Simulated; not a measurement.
# Run report: CuO, band-structure calculation

CuO (4 atoms in the cell), computed with DFT PBE, scalar-relativistic, plane waves, PAW, no spin polarisation.

The structure derives from an entry of the Crystallography Open Database. Figures and captions count atoms from 1; the log counts them from 0 in places.

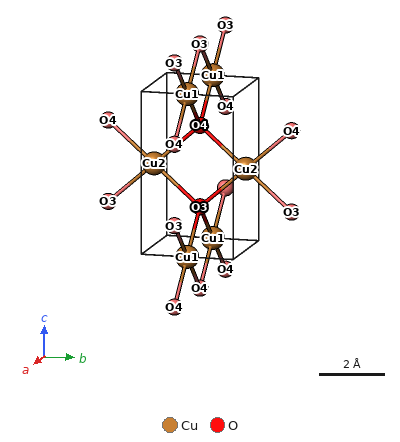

Fig. 1: The input geometry (ball-and-stick view of the cell of the calculation, seen slightly off an axis; neighbours outside the cell are drawn fainter; atoms are numbered from 1 in the order of the input). Near neighbours in the crystal (not all of them lie inside the picture): Cu has 4 O at 1.96 Å; O has 4 Cu at 1.96 Å.

**Key numbers**

| quantity | value |
| --- | --- |
| outcome | converged |
| space group (tolerance 0.01 Å) | Cccm (66) |
| electrons treated | 50 |
| free energy | −14382.5704 eV |
| Fermi energy | 10.698 eV |
| gap on the k-point mesh | none (metallic) |
| pressure | 0.00 GPa |
| largest force (length of the vector) | under 0.001 eV/Å |
| hardware | 1 thread of Intel Xeon @ 2.50GHz (Skylake/Cascade Lake), 192 GiB of memory available, shared host |
| wall time | 3.1 min |
| peak memory | 1.4 GiB |

**Notes**

The run has no spin polarisation, so a magnetic state may lie lower.

**Input file**
```yaml
crystal:
  lattice:
    - [2.0814198443, -2.082418997, 0.1629647992]
    - [2.0814198443, 2.082418997, 0.1629647992]
    - [-0.4035310904, 0.0, 5.1352739957]
  atoms:
    - { symbol: Cu, position: [0.0, 0.5, 0.0] }
    - { symbol: Cu, position: [0.5, 0.0, 0.5] }
    - { symbol: O, position: [0.5000828534, 0.4999171466, 0.25] }
    - { symbol: O, position: [0.4999171466, 0.5000828534, 0.75] }
basis:
  ecutwfc: 420
kpoints:
  mp_grid: { grid: [14, 14, 8] }
  band_path:
    path:
      - [[0.0, 0.0, 0.0], [-0.49871544, 0.49871544, 0.0]]
      - [[-0.50128456, -0.49871544, 0.0], [-0.5, -0.5, 0.0], [0.0, 0.0, 0.0], [-0.5, -0.5, 0.5], [-0.50134171, -0.49865829, 0.5]]
      - [[-0.49865829, 0.49865829, 0.5], [0.0, 0.0, 0.5], [0.0, 0.0, 0.0]]
      - [[-0.5, 0.0, 0.5], [0.0, 0.0, 0.0], [-0.5, 0.0, 0.0]]
    npoints: 14
hamiltonian:
  xc: pbe
scf:
  occupations: { method: gaussian, width: 0.1 }
  n_extra_bands: 10
output:
  forces: true
  stress: true
  eigenvalues: true
  populations: true
  dos: { projected: true, de: 0.02, nscf_kmesh: { grid: [21, 21, 12] } }
  bader: true
  write_density: true
  write_potential: true
  elf: true
  volumetric_format: npy
```

Launched with:
```bash
dft run input.yaml --threads 1 --pin off --max-ram 2560MiB --backend cpu --events-out ev --progress --plain --runs-dir out
```

**Output**
```
scf.n_extra_bands = 10 over 25 filled bands (N_el = 50.0): the run solves 35 bands
Engine: dft, x86_64-unknown-linux-gnu
Pseudopotentials: kind: paw
Pseudopotential: Cu, paw, valence charge 19, recommended cutoff 420 eV (normal), Cu.paw
Pseudopotential: O, paw, valence charge 6, recommended cutoff 420 eV (normal), O.paw
Functional definition: PBE
  parameter kappa = 0.804
  parameter beta = 0.06672455060314922
  exchange = pbe_x(kappa = kappa, mu = beta*pi^2/3)
  correlation = pbe_c(beta = beta)
Crystal: 4 atoms, lattice volume = 44.790 Å³
Basis set: ecut = 420 eV, 845 PW (Γ), exchange–correlation on 40×40×72 points (8 copies of the dense FFT grid, shifted against one another)
Bands: 35, of which v1, the nominal top of the filled ones, is band 25 counted from 1 (24 counted from 0)
Symmetry: 4 space group operations
Space group: C2/c (ITA 15), of the structure as read, at distance tolerance 3.6e-5 Å
k-points: 429 of 1568
Non-local potential: Cu, projectors of the file, l = 0: 3, l = 1: 2, l = 2: 3, l = 3: 1
Non-local potential: O, projectors of the file, l = 0: 2, l = 1: 2, l = 2: 1
PAW form: soft (Blöchl's): semilocal exchange-correlation on the pseudo side does not see the compensation charge
PAW one-centre angular grid: Cu, 590 points (default); XC on 64 Gauss nodes
PAW one-centre angular grid: O, 110 points (default); XC on 64 Gauss nodes
Initial density: superposition of atomic densities (neutral atoms: chi_scale 0, normalization atom), corrected by the library's trained network
Initial wavefunctions: pseudopotential atomic-orbital guess
Functional: x = pbe(κ = 0.804, μ = 0.2195149727645171), c = pbe(β = 0.06672455060314922)
SCF iter   1: F=—  HF=-14382.571046 eV  |F-HF|=—  |Δ(HF+E_count)|=         —  Δρ=5.59e-3  dr2=4.53e-3  ethr=1.77e-3  ⟨swp⟩=4.9  Hψ=55079  notcnv=0  defer=173
preconditioner: auto → LDOS  [metal: Δε(μ)=0.008 eV  Ē_g=15.201 eV  σ=0.100 eV  W_gap=0.05  n_scr=16 (ndim 8)  ℏωp=32.4 eV  f_vac=0.049  D(μ)=2.55/eV (n_scr^D=20)  β→1.0]
SCF iter   2: F=—  HF=-14382.570608 eV  |F-HF|=—  |Δ(HF+E_count)|=   4.38e-4  Δρ=1.62e-3  dr2=4.80e-4  ethr=9.07e-6  ⟨swp⟩=2.0  Hψ=25395  notcnv=0  defer=333
SCF iter   3: F=—  HF=-14382.570525 eV  |F-HF|=—  |Δ(HF+E_count)|=   8.23e-5  Δρ=5.90e-4  dr2=9.57e-5  ethr=9.60e-7  ⟨swp⟩=2.0  Hψ=20942  notcnv=0  defer=333
SCF iter   4: F=—  HF=-14382.570382 eV  |F-HF|=—  |Δ(HF+E_count)|=   1.43e-4  Δρ=5.67e-4  dr2=9.12e-5  ethr=1.91e-7  ⟨swp⟩=2.0  Hψ=24339  notcnv=0  defer=333
SCF iter   5: F=—  HF=-14382.570369 eV  |F-HF|=—  |Δ(HF+E_count)|=   1.38e-5  Δρ=2.92e-4  dr2=2.32e-5  ethr=1.82e-7  ⟨swp⟩=1.0  Hψ=13619  notcnv=0  defer=333
SCF iter   6: F=—  HF=-14382.570364 eV  |F-HF|=—  |Δ(HF+E_count)|=   4.26e-6  Δρ=7.96e-5  dr2=1.74e-6  ethr=4.63e-8  ⟨swp⟩=2.2  Hψ=16681  notcnv=0  defer=333
SCF iter   7: F=-14382.570364 eV  HF=-14382.570364 eV  |F-HF|=3.55e-8  |Δ(HF+E_count)|=   2.88e-7  Δρ=1.14e-5  dr2=3.62e-8  ethr=2.00e-10  ⟨swp⟩=9.8  Hψ=105329  notcnv=0
SCF 1 converged in 7 iterations: F = -14382.570364 eV  dr2 = 3.62e-8
  greatest PAW one-centre occupation: 1.000 electrons in one spin orbital (limit 2), on the Cu atom at site 1 (counted from 0), in its partial waves of l = 0
```

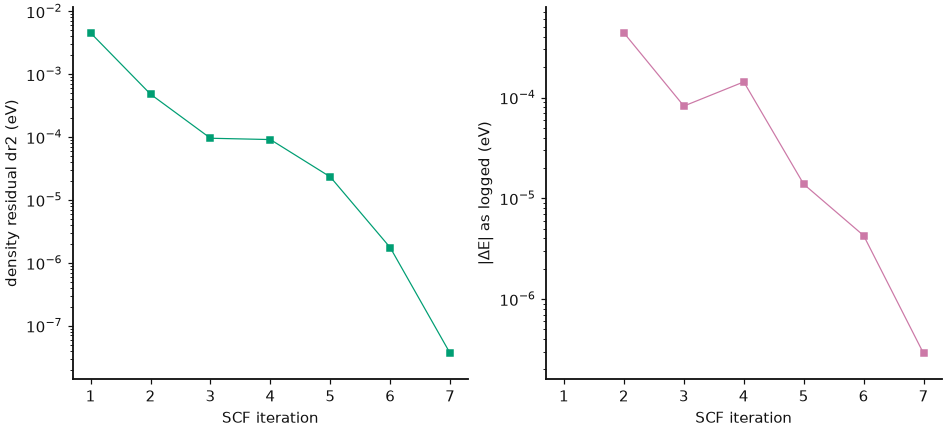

Fig. 2: Convergence of the self-consistent field: density residual dr2 and size of the energy change against the SCF iteration. The residual falls at every step.

```
NSCF: frozen V_eff on 130 k-points
NSCF: frozen V_eff on 1397 k-points
SCF converged after 7 iterations
Free energy (F): -14382.570364 eV
Harris-Foulkes:  -14382.570364 eV  (|F-HF|=3.55e-8)
Internal energy: -14382.557429 eV  (E = F + TS)
E sigma→0 (E₀):  -14382.563897 eV
Entropy (-TS):   -0.012935 eV (-3.234 meV/atom)
Fermi energy:    10.698316 eV
--- Per-component energies (eV) ---
  E_band       = -934.362158
  E_kinetic    = 941.020136
  E_local      = -10195.967110  (includes V_loc(G=0)·N_el)
  E_nonlocal   = 876.020984
  E_hartree    = 4412.996564
  E_xc         = -323.247780
  E_vxc        = -414.858460  (∫ρ·V_xc dr)
  E_paw        = -3637.432097  (= ΣΔE_a)
  E_vpaw       = -966.555167  (= ΣTr[D̂ρ^β])
  E_aug_tail   = 0.005529  (compensation charges beyond the density's cutoff)
  E_ewald      = -6455.953655
  E_smearing   = -0.012935  (= −TS)
  E_closure    = -0.000000  (closes the sum)
  Σ components = -14382.570364   (vs F -14382.570364, Δ=0.00e0)
--- Forces (eV/Å), atoms counted from 1 ---
  atom   1  Cu     0.00000000     0.00000000     0.00000000
  atom   2  Cu    -0.00000000    -0.00000000    -0.00000000
  atom   3  O     -0.00000000     0.00022686     0.00000000
  atom   4  O      0.00000000    -0.00022686    -0.00000000
  max |Σ_I F_I| component: 1.01e-28 eV/Å
--- Stress (GPa, compression-positive) ---
       -0.019170      -0.000000      -0.000098
       -0.000000       0.022111       0.000000
       -0.000098       0.000000       0.007446
  P = ⅓ Tr σ = 0.0035 GPa (0.035 kbar)
--- Band table (eV; the first three rows and the last of 429) ---
  k-point 0: bands = ["-102.0054", "-102.0051", "-59.4996", "-59.4996", "-59.4656", "-59.4603", "-59.1623", "-59.1623", "-9.0812", "-7.7775", "2.6274", "5.2866", "5.2918", "6.9949", "7.2249", "7.2253", "7.4444", "7.7391", "8.2334", "8.3220", "8.3241", "8.3406", "8.4309", "8.8002", "11.3511", "11.3572", "12.0363", "16.7185", "17.8997", "23.7920", "25.0140", "25.0169", "25.3322", "26.3941", "26.4355"]
  k-point 1: bands = ["-102.0054", "-102.0051", "-59.4996", "-59.4996", "-59.4654", "-59.4605", "-59.1623", "-59.1623", "-9.0398", "-7.8383", "2.7808", "5.2920", "5.2969", "6.9891", "7.1454", "7.1455", "7.4278", "7.4451", "8.2888", "8.3440", "8.4275", "8.4489", "8.4512", "8.7619", "11.2842", "11.2900", "12.2589", "16.2172", "18.5353", "23.8426", "25.0829", "25.0927", "25.0938", "26.3789", "26.3823"]
  k-point 2: bands = ["-102.0054", "-102.0052", "-59.4996", "-59.4996", "-59.4649", "-59.4611", "-59.1623", "-59.1623", "-8.9192", "-8.0050", "3.2205", "5.3052", "5.3090", "6.5485", "6.9931", "6.9931", "7.1872", "7.4411", "8.3342", "8.3537", "8.4176", "8.6612", "8.7306", "8.7332", "11.1071", "11.1121", "12.7900", "15.4794", "19.6528", "23.9983", "24.4309", "25.2948", "25.2957", "25.9028", "26.3394"]
  k-point 428: bands = ["-102.0043", "-102.0043", "-59.5100", "-59.5100", "-59.4610", "-59.4610", "-59.1705", "-59.1705", "-7.7550", "-7.7550", "4.8881", "4.8881", "5.0151", "5.0151", "5.3233", "5.3233", "7.8297", "7.8297", "8.3574", "8.3574", "8.8019", "8.8019", "9.2836", "9.2836", "10.1751", "10.1751", "14.6467", "14.6467", "20.9831", "20.9831", "22.0375", "22.0375", "26.0636", "26.0636", "26.8597"]
--- Löwdin populations: 4 sites ---
  site symbol       q [e]
     0     Cu     18.0142
     1     Cu     18.0142
     2      O      6.8759
     3      O      6.8759
  spilling = 0.004396 (of n_electrons = 50.000000)
--- Bader charges: 4 sites ---
  site symbol  charge [e]  shift [e]
     0     Cu      0.9730     0.0062
     1     Cu      0.9730     0.0062
     2      O     -0.9730     0.0062
     3      O     -0.9730     0.0062
  estimated error of the sums over rays = 2.4e-4 e
```

**File bader_charges.tsv**
```
# site	symbol	x_ang	y_ang	z_ang	partial_charge_e	electrons	volume_ang3	relative_density_drop	shared_charge_e	partial_wave_shift_e
# quadrature_error_electrons = 2.4e-4
0	Cu	1.0407	1.0412	0.0815	0.97299	28.02701	11.33	-	0.97299	0.00619
1	Cu	0.8389	-1.0412	2.6491	0.97300	28.02700	11.33	-	0.97300	0.00619
2	O	1.9805	-0.0003	1.4468	-0.97300	8.97300	11.07	-	-0.97300	0.00619
3	O	1.7788	0.0003	4.0144	-0.97298	8.97298	11.07	-	-0.97298	0.00619
```

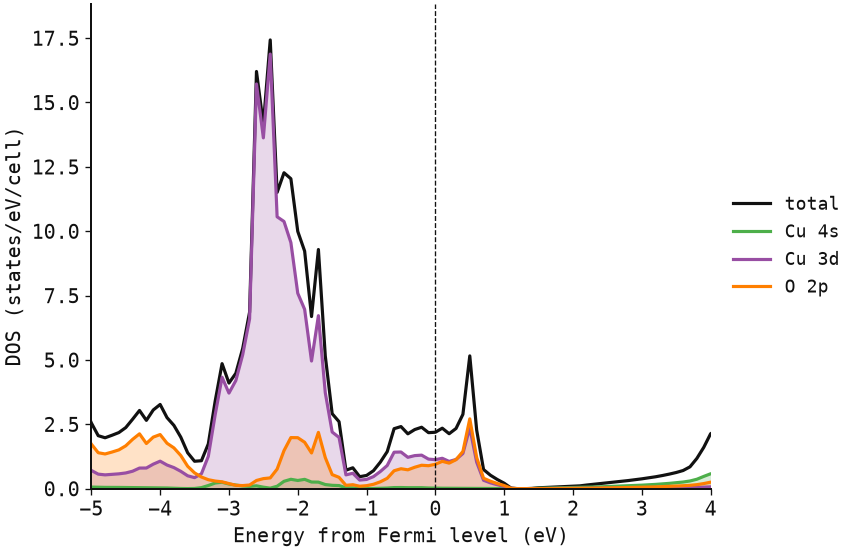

Fig. 3: Density of states (projected on Löwdin-orthogonalised atomic shells), with energies from the Fermi level. There are states at the Fermi level: a metal at this level of theory.

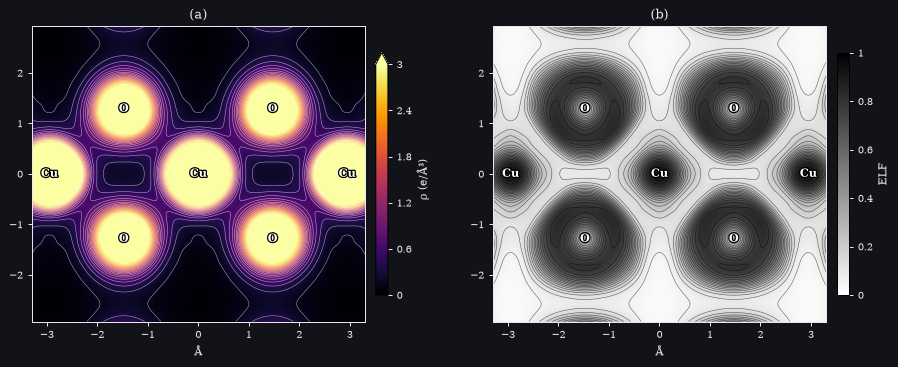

Fig. 4: (a) valence charge density (pseudo); (b) ELF on the (100) plane of the conventional cell. Atoms in the plane: Cu and O. Cu–O (1.96 Å): ρ is about 0.64 e/Å³ halfway; the ELF is about 0.20 at the midpoint; no shared pair; the contact is polar. Away from the nuclei the density in this plane falls to 0.03 e/Å³ at its lowest. The strong features right at Cu lie inside the PAW spheres (semicore, d or f shells) and say nothing about bonding. The plotted fields are those of the smooth pseudo-waves, so they aren't physical inside the PAW spheres.

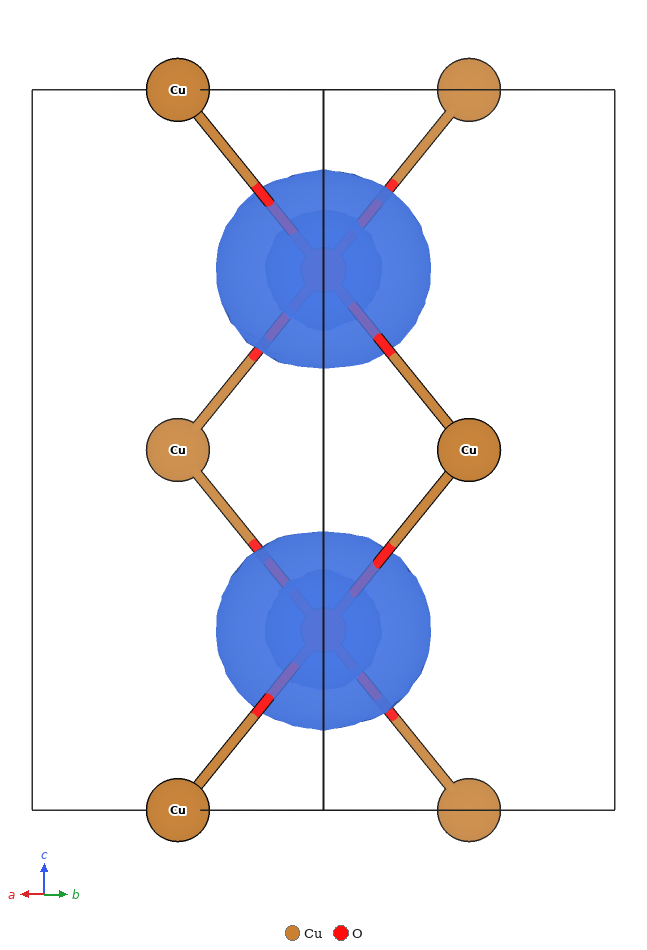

Fig. 5: Isosurface of the electron localisation function at 0.75 (blue), seen along [110]. Core shells and regions of very low density are left out. Sticks mark near contacts. The outline is the cell set on symmetry axes. Values along some short contacts: Cu–O (1.96 Å): the ELF is about 0.20 at the midpoint; a polar contact without a shared pair, in a metal.
